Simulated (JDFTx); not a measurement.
## Energy of TiAs along an even scaling of the cell

System: TiAs (P6₃/mmc, 4 atoms in the cell).
Method: Kohn-Sham DFT of a periodic cell, PBEsol, PseudoDojo-SR-PBEsol-0.4.1-standard, no spin polarisation (JDFTx 1.7.0 (patched build)).

The 7 runs differ only in the geometry, by an even scaling of the cell at fixed fractional positions. The structure derives from a Materials Project entry.

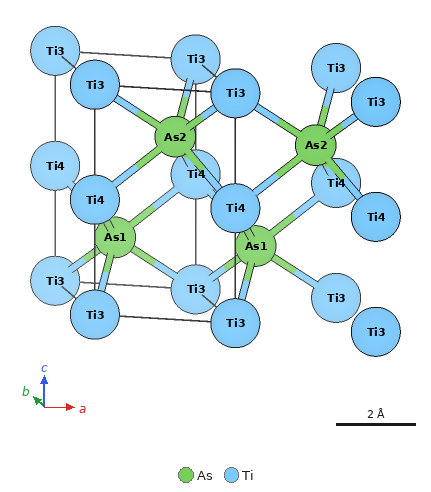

Figure 1. The structure of run 4 (ball-and-stick view of the cell of the calculation, repeated 2 × 1 × 1, seen slightly off an axis; atoms are numbered from 1 in the order of the input). An atom can appear more than once, as a periodic image.

**Input of run 4**
```
lattice \
    6.9545464664    -3.4772732332     0.0000000000 \
    0.0000000000     6.0228139117     0.0000000000 \
    0.0000000000     0.0000000000    11.3830809715
coords-type Lattice
ion As     0.3333333333     0.6666666667     0.2500000000 1
ion As     0.6666666667     0.3333333333     0.7500000000 1
ion Ti     0.0000000000     0.0000000000     0.0000000000 1
ion Ti     0.0000000000     0.0000000000     0.5000000000 1

ion-species pseudo/As.upf
ion-species pseudo/Ti.upf
elec-cutoff 42 336
elec-ex-corr gga-PBEsol
kpoint-folding 8 8 5
elec-smearing Fermi 0.0018374661
elec-n-bands 36
electronic-SCF nIterations 100 energyDiffThreshold 1e-09
electronic-minimize nIterations 30 energyDiffThreshold 1e-7
forces-output-coords Cartesian

dump-name run.$VAR
dump End Ecomponents EigStats BandEigs Kpoints Forces Stress
```

Command:
```bash
jdftx -c 1 -i TiAs.in -o TiAs.out
```

Run 5 differs from it as follows:
```diff
-    6.9545464664    -3.4772732332     0.0000000000 \
-    0.0000000000     6.0228139117     0.0000000000 \
-    0.0000000000     0.0000000000    11.3830809715
+    7.0006044079    -3.5003022039     0.0000000000 \
+    0.0000000000     6.0627012590     0.0000000000 \
+    0.0000000000     0.0000000000    11.4584678107
```

**Results, with one run withheld**

| run | volume per atom (Å³) | free energy per atom, from the lowest run given (meV) | pressure (GPa) |
| --- | --- | --- | --- |
| 1 | 16.603 | 7.32 | 4.60 |
| 2 | 16.957 | 0.52 | 1.60 |
| 3 | 17.310 | 0.00 | −1.10 |
| 4 | 17.663 | 5.11 | −3.51 |
| 5 | 18.017 | ? | ? |
| 6 | 18.370 | 29.93 | −7.62 |
| 7 | 18.723 | 48.66 | −9.36 |

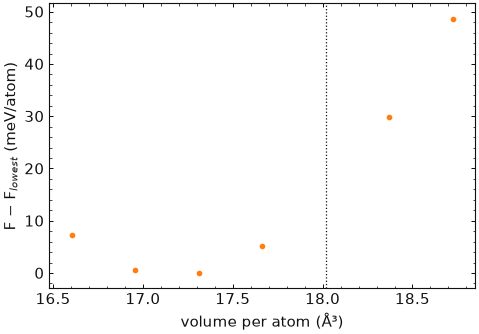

Figure 2. Free energy per atom of the runs given; the dotted line marks run 5.

Fit the runs given and predict run 5.

A cubic polynomial in V^(−2/3) (the Birch–Murnaghan form), fitted to the 6 runs given, misses them by at most 0.01 meV per atom. With x = V^(−2/3) − 0.14792 Å⁻², it reads F = 3.3865 − 3268.1 x + 6.86e+05 x² + 6.3635e+05 x³ (meV per atom). At run 5 it gives 15.27 meV per atom, and the run itself gives 15.26. The slope of the fit gives a pressure −dF/dV of −5.67 GPa there, and the run prints −5.68 GPa. The fit has its minimum at 17.163 Å³ per atom, where V d²F/dV² gives 129 GPa. Cell shape and fractional positions are held, so this is the stiffness under even scaling; the relaxed bulk modulus wasn't computed.

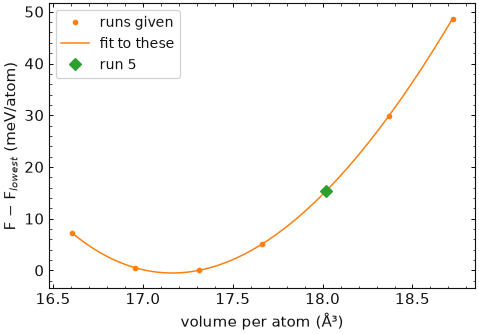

Figure 3. The fit and the withheld run.

**Some lines of the output (run 5)**
```
[...]
unit cell volume = 486.327
     Etot =     -308.6568498898228086
        F =     -308.6581704656858847
	HOMO-LUMO gap: +0.000478
	Optical gap  : +0.001302 at state 17 ( [ +0.125000 +0.125000 +0.400000 ] spin 0 )
```

Time and hardware: 7 timed runs behind this (PBEsol equation of state; inputs of 4 atoms) needed 2.6 to 3.7 min of wall time each (median 3.3 min), on one thread of Intel Xeon 6975P-C (Granite Rapids). The hosts were shared with other jobs, which can slow a run.
